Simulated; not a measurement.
## Two runs on MoTe$_{2}$

System: MoTe$_{2}$ (P2₁/m, 12 atoms in the cell).
Method of run A: Kohn-Sham DFT of a periodic cell, revPBE with D4, built-in PAW, no spin polarisation.

The structure derives from an entry of the Crystallography Open Database. Text and figures count atoms from 1; the logs count them from 0 in places.

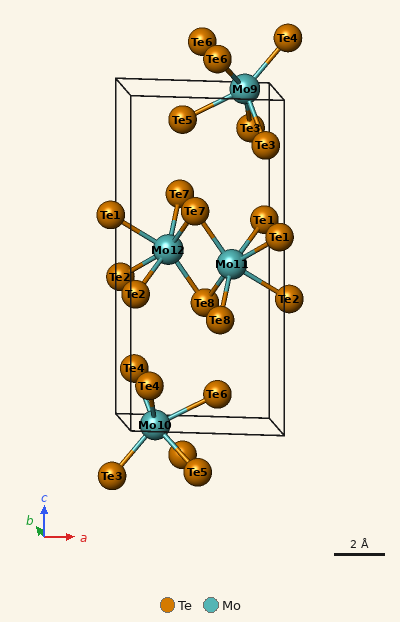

Figure 1. The starting structure (ball-and-stick view of the cell of the calculation, seen slightly off an axis; bonded neighbours outside the cell are drawn too; atoms are numbered from 1 in the order of the input).

**Input file, run A**
```yaml
crystal:
  lattice:
    - [6.33, 0.0, 0.0]
    - [0.0, 3.469, 0.0]
    - [-0.9467947088, 0.0, 13.8276237937]
  atoms:
    - { symbol: Te, position: [0.9437, 0.75, 0.6045] }
    - { symbol: Te, position: [0.0563, 0.25, 0.3955] }
    - { symbol: Te, position: [0.903, 0.25, 0.8514] }
    - { symbol: Te, position: [0.097, 0.75, 0.1486] }
    - { symbol: Te, position: [0.4112, 0.75, 0.8955] }
    - { symbol: Te, position: [0.5888, 0.25, 0.1045] }
    - { symbol: Te, position: [0.4432, 0.25, 0.6484] }
    - { symbol: Te, position: [0.5568, 0.75, 0.3516] }
    - { symbol: Mo, position: [0.8167, 0.75, 0.9926] }
    - { symbol: Mo, position: [0.1833, 0.25, 0.0074] }
    - { symbol: Mo, position: [0.6819, 0.25, 0.4934] }
    - { symbol: Mo, position: [0.3181, 0.75, 0.5066] }
hamiltonian:
  xc: revpbe
  pseudopotentials: { kind: paw }
  dispersion: d4
kpoints:
  mp_grid: { grid: [4, 8, 2] }
scf:
  occupations: { method: fermi_dirac, width: 0.05 }
output:
  forces: true
  stress: true
relax:
  f_tol: 0.01
  max_steps: 40
  cell: { stress_tol: 0.05 }
```

Launched with:
```bash
dft run input.yaml --threads 4 --pin off --max-ram 11264MiB --backend cpu --events-out ev --progress --plain --runs-dir out
```

Hardware: 4 threads of Intel Xeon @ 2.50GHz (Skylake/Cascade Lake), 189 GiB of memory available, shared host.

**Output, shortened to warnings, some set-up lines, iterations and results (run A)**
```
WARN: dispersion: an atom stands within reach of a switch of its C6 between two reference coordination numbers of its element: through that C6 alone, e_disp changes by 0.025 eV or more while the distances to its neighbours run over a stretch of 0.05 Å that contains this geometry (sites counted from 0 in the run's list of atoms or, in a supercell that it derives, in that cell's: here a list of 12) …
WARN: dispersion: an atom stands within reach of a switch of its C6 between two reference coordination numbers of its element: through that C6 alone, e_disp changes by 0.025 eV or more while the distances to its neighbours run over a stretch of 0.05 Å that contains this geometry (sites counted from 0 in the run's list of atoms or, in a supercell that it derives, in that cell's: here a list of 12) …
WARN: dispersion: an atom stands within reach of a switch of its C6 between two reference coordination numbers of its element: through that C6 alone, e_disp changes by 0.025 eV or more while the distances to its neighbours run over a stretch of 0.05 Å that contains this geometry (sites counted from 0 in the run's list of atoms or, in a supercell that it derives, in that cell's: here a list of 12) …
WARN: dispersion: an atom stands within reach of a switch of its C6 between two reference coordination numbers of its element: through that C6 alone, e_disp changes by 0.025 eV or more while the distances to its neighbours run over a stretch of 0.05 Å that contains this geometry (sites counted from 0 in the run's list of atoms or, in a supercell that it derives, in that cell's: here a list of 12) …
WARN: dispersion: an atom stands within reach of a switch of its C6 between two reference coordination numbers of its element: through that C6 alone, e_disp changes by 0.025 eV or more while the distances to its neighbours run over a stretch of 0.05 Å that contains this geometry (sites counted from 0 in the run's list of atoms or, in a supercell that it derives, in that cell's: here a list of 12) …
Basis set: ecut = 420 eV, 5919 PW (Γ), exchange–correlation on 90×48×192 points (8 copies of the dense FFT grid, shifted against one another)
Symmetry: 4 space group operations
k-points: 30 of 64
Initial density: superposition of atomic densities (neutral atoms: chi_scale 0, normalization atom), corrected by the library's trained network
[...]
SCF iter   1: F=—  HF=-75747.445976 eV  |F-HF|=—  |Δ(HF+E_count)|=         —  Δρ=4.34e-3  dr2=3.69e-2  ethr=1.77e-3  ⟨swp⟩=6.0  Hψ=12150  notcnv=0  defer=36
SCF iter   2: F=—  HF=-75747.468310 eV  |F-HF|=—  |Δ(HF+E_count)|=   2.23e-2  Δρ=1.77e-3  dr2=3.53e-2  ethr=2.00e-5  ⟨swp⟩=3.0  Hψ=8019  notcnv=0  defer=226
SCF iter   3: F=—  HF=-75747.464950 eV  |F-HF|=—  |Δ(HF+E_count)|=   3.36e-3  Δρ=8.49e-4  dr2=7.68e-3  ethr=1.92e-5  ⟨swp⟩=2.0  Hψ=4173  notcnv=0  defer=226
SCF iter   4: F=—  HF=-75747.464360 eV  |F-HF|=—  |Δ(HF+E_count)|=   5.90e-4  Δρ=2.66e-4  dr2=6.59e-4  ethr=4.18e-6  ⟨swp⟩=1.9  Hψ=3348  notcnv=0  defer=226
SCF iter   5: F=—  HF=-75747.464291 eV  |F-HF|=—  |Δ(HF+E_count)|=   6.90e-5  Δρ=5.61e-5  dr2=3.17e-5  ethr=3.58e-7  ⟨swp⟩=2.0  Hψ=3703  notcnv=0  defer=226
[... 67 lines ...]
SCF iter   4: F=—  HF=-75747.617187 eV  |F-HF|=—  |Δ(HF+E_count)|=   3.87e-8  Δρ=6.03e-7  dr2=1.28e-9  ethr=1.54e-11  ⟨swp⟩=2.0  Hψ=6118  notcnv=0
SCF iter   5: F=—  HF=-75747.617187 eV  |F-HF|=—  |Δ(HF+E_count)|=  2.04e-10  Δρ=1.31e-7  dr2=2.83e-10  ethr=1.00e-12  ⟨swp⟩=1.5  Hψ=3421  notcnv=0
SCF iter   6: F=-75747.617187 eV  HF=-75747.617187 eV  |F-HF|=4.37e-11  |Δ(HF+E_count)|=  2.91e-11  Δρ=5.40e-8  dr2=5.66e-11  ethr=1.00e-12  ⟨swp⟩=4.1  Hψ=9937  notcnv=0
SCF 8 converged in 6 iterations: F = -75747.617187 eV  dr2 = 5.66e-11
relax step   8: F+E_penalty+E_count = -75747.61718746 eV  Δ(F+E_penalty+E_count) = +3.361e-3 eV  max|allowed force component| = 2.135e-3 eV/Å  Δτ_max = 0.0000 Å  P = -0.000 …
basis re-selected at this cell: Δ(F+E_penalty+E_count) = +3.361e-3 eV, ΔP = +0.000 GPa vs the last step (what re-selecting the basis moved, of the pressure what is left beyond the Pulay correction that the steps carried, after the strain that the cell walked since its last selection, with what the …
dispersion: the relaxed geometry stands within reach of a switch of an atom's C6, across which e_disp changes (each atom's share, over what another start of this relaxation can change, counted as every distance, since the cell relaxes too: site 8 (Mo), some 0.04 eV, crossed with nearer neighbours; …
SCF converged after 6 iterations
Free energy (F): -75747.617187 eV
Harris-Foulkes:  -75747.617187 eV  (|F-HF|=4.37e-11)
Internal energy: -75747.582579 eV  (E = F + TS)
E sigma→0 (E₀):  -75747.599883 eV
Entropy (-TS):   -0.034609 eV (-2.884 meV/atom)
Fermi energy:    13.692478 eV
--- Per-component energies (eV) ---
  E_band       = -2141.050161
  E_kinetic    = 3221.147734
  E_local      = -13588.696621  (includes V_loc(G=0)·N_el)
  E_nonlocal   = -1914.485853
  E_hartree    = 7755.349630
  E_xc         = -1735.066884
  E_vxc        = -1756.184789  (∫ρ·V_xc dr)
  E_paw        = -50176.661466  (= ΣΔE_a)
  E_vpaw       = -3613.528762  (= ΣTr[D̂ρ^β])
  E_aug_tail   = -0.001216  (compensation charges beyond the density's cutoff)
  E_ewald      = -19297.469080
  E_disp       = -11.213902  (pairwise vdW)
  E_core_change = -0.484920  (= ΣΔE_core)
  E_smearing   = -0.034609  (= −TS)
[...]
```

For run B the input was changed thus:
```diff
-  dispersion: d4
+  dispersion: d3bj
```

How does run B compare with run A?

The total energies belong to different models, so their difference says nothing on which is more stable or more accurate. The volume per atom goes from 23.91 to 23.37 Å³. The SCF takes 64 iterations over all geometry steps against 61.

**Output, shortened to warnings, some set-up lines, iterations and results (run B)**
```
Basis set: ecut = 420 eV, 5919 PW (Γ), exchange–correlation on 90×48×192 points (8 copies of the dense FFT grid, shifted against one another)
Symmetry: 4 space group operations
k-points: 30 of 64
Initial density: superposition of atomic densities (neutral atoms: chi_scale 0, normalization atom), corrected by the library's trained network
[...]
SCF iter   1: F=—  HF=-75748.775426 eV  |F-HF|=—  |Δ(HF+E_count)|=         —  Δρ=4.34e-3  dr2=3.69e-2  ethr=1.77e-3  ⟨swp⟩=6.0  Hψ=12150  notcnv=0  defer=36
SCF iter   2: F=—  HF=-75748.797760 eV  |F-HF|=—  |Δ(HF+E_count)|=   2.23e-2  Δρ=1.77e-3  dr2=3.53e-2  ethr=2.00e-5  ⟨swp⟩=3.0  Hψ=8019  notcnv=0  defer=226
SCF iter   3: F=—  HF=-75748.794401 eV  |F-HF|=—  |Δ(HF+E_count)|=   3.36e-3  Δρ=8.49e-4  dr2=7.68e-3  ethr=1.92e-5  ⟨swp⟩=2.0  Hψ=4173  notcnv=0  defer=226
SCF iter   4: F=—  HF=-75748.793811 eV  |F-HF|=—  |Δ(HF+E_count)|=   5.90e-4  Δρ=2.66e-4  dr2=6.59e-4  ethr=4.18e-6  ⟨swp⟩=1.9  Hψ=3348  notcnv=0  defer=226
SCF iter   5: F=—  HF=-75748.793742 eV  |F-HF|=—  |Δ(HF+E_count)|=   6.90e-5  Δρ=5.61e-5  dr2=3.17e-5  ethr=3.58e-7  ⟨swp⟩=2.0  Hψ=3703  notcnv=0  defer=226
[... 72 lines ...]
SCF iter   4: F=—  HF=-75749.098466 eV  |F-HF|=—  |Δ(HF+E_count)|=   6.95e-8  Δρ=8.37e-7  dr2=1.88e-9  ethr=2.69e-11  ⟨swp⟩=2.0  Hψ=6112  notcnv=0
SCF iter   5: F=—  HF=-75749.098466 eV  |F-HF|=—  |Δ(HF+E_count)|=  4.51e-10  Δρ=1.74e-7  dr2=3.00e-10  ethr=1.02e-12  ⟨swp⟩=2.0  Hψ=4164  notcnv=0
SCF iter   6: F=-75749.098466 eV  HF=-75749.098466 eV  |F-HF|=2.91e-11  |Δ(HF+E_count)|=  5.82e-11  Δρ=7.21e-8  dr2=5.78e-11  ethr=1.00e-12  ⟨swp⟩=4.0  Hψ=9955  notcnv=0
SCF 9 converged in 6 iterations: F = -75749.098466 eV  dr2 = 5.78e-11
relax step   9: F+E_penalty+E_count = -75749.09846618 eV  Δ(F+E_penalty+E_count) = +4.667e-3 eV  max|allowed force component| = 1.526e-3 eV/Å  Δτ_max = 0.0000 Å  P = -0.002 …
basis re-selected at this cell: Δ(F+E_penalty+E_count) = +4.667e-3 eV, ΔP = -0.000 GPa vs the last step (what re-selecting the basis moved, of the pressure what is left beyond the Pulay correction that the steps carried, after the strain that the cell walked since its last selection, with what the …
SCF converged after 6 iterations
Free energy (F): -75749.098466 eV
Harris-Foulkes:  -75749.098466 eV  (|F-HF|=2.91e-11)
Internal energy: -75749.063107 eV  (E = F + TS)
E sigma→0 (E₀):  -75749.080786 eV
Entropy (-TS):   -0.035360 eV (-2.947 meV/atom)
Fermi energy:    14.131630 eV
--- Per-component energies (eV) ---
  E_band       = -2067.939597
  E_kinetic    = 3225.131300
  E_local      = -13141.595969  (includes V_loc(G=0)·N_el)
  E_nonlocal   = -1914.138707
  E_hartree    = 7567.496870
  E_xc         = -1736.780473
  E_vxc        = -1758.583067  (∫ρ·V_xc dr)
  E_paw        = -50176.884045  (= ΣΔE_a)
  E_vpaw       = -3613.745917  (= ΣTr[D̂ρ^β])
  E_aug_tail   = -0.001322  (compensation charges beyond the density's cutoff)
  E_ewald      = -19558.844477
  E_disp       = -12.961363  (pairwise vdW)
  E_core_change = -0.484920  (= ΣΔE_core)
  E_smearing   = -0.035360  (= −TS)
  E_closure    = 0.000000  (closes the sum)
  Σ components = -75749.098466   (vs F -75749.098466, Δ=0.00e0)
--- Forces (eV/Å), atoms counted from 1 ---
  atom   1  Te     0.00112030     0.00000000    -0.00071140
  atom   2  Te    -0.00112030     0.00000000     0.00071140
  atom   3  Te    -0.00127006     0.00000000     0.00004438
  atom   4  Te     0.00127006     0.00000000    -0.00004438
  atom   5  Te     0.00000780     0.00000000    -0.00007740
  atom   6  Te    -0.00000780     0.00000000     0.00007740
  atom   7  Te    -0.00035713     0.00000000     0.00029967
  atom   8  Te     0.00035713     0.00000000    -0.00029967
  atom   9  Mo    -0.00111684     0.00000000    -0.00087853
  atom  10  Mo     0.00111684     0.00000000     0.00087853
  atom  11  Mo     0.00152636     0.00000000    -0.00056411
  atom  12  Mo    -0.00152636     0.00000000     0.00056411
  max |Σ_I F_I| component: 2.17e-19 eV/Å
--- Stress (GPa, compression-positive) ---
[...]
```

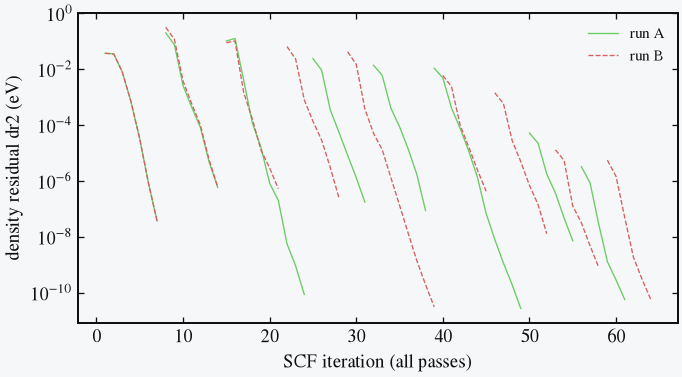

Figure 2. Convergence of the two runs: density residual dr2 against the SCF iteration. A break in a curve parts two SCF passes. Run A takes 61 iterations in all, and run B takes 64.

**The two runs side by side**

```csv
quantity,run A,run B
outcome,converged,converged
free energy per atom (eV),−6312.3014,−6312.4249
"energy per atom, smearing taken to zero (eV)",−6312.3000,−6312.4234
pressure (GPa),0.00,0.00
volume per atom (Å³),23.91,23.37
largest force (eV/Å),0.002,0.002
SCF iterations,61,64
irreducible k-points,30,30
wall time (shared host),2.9 min,3.2 min
```

For both runs: Points of doubt noted for this run: forces on files of another functional.
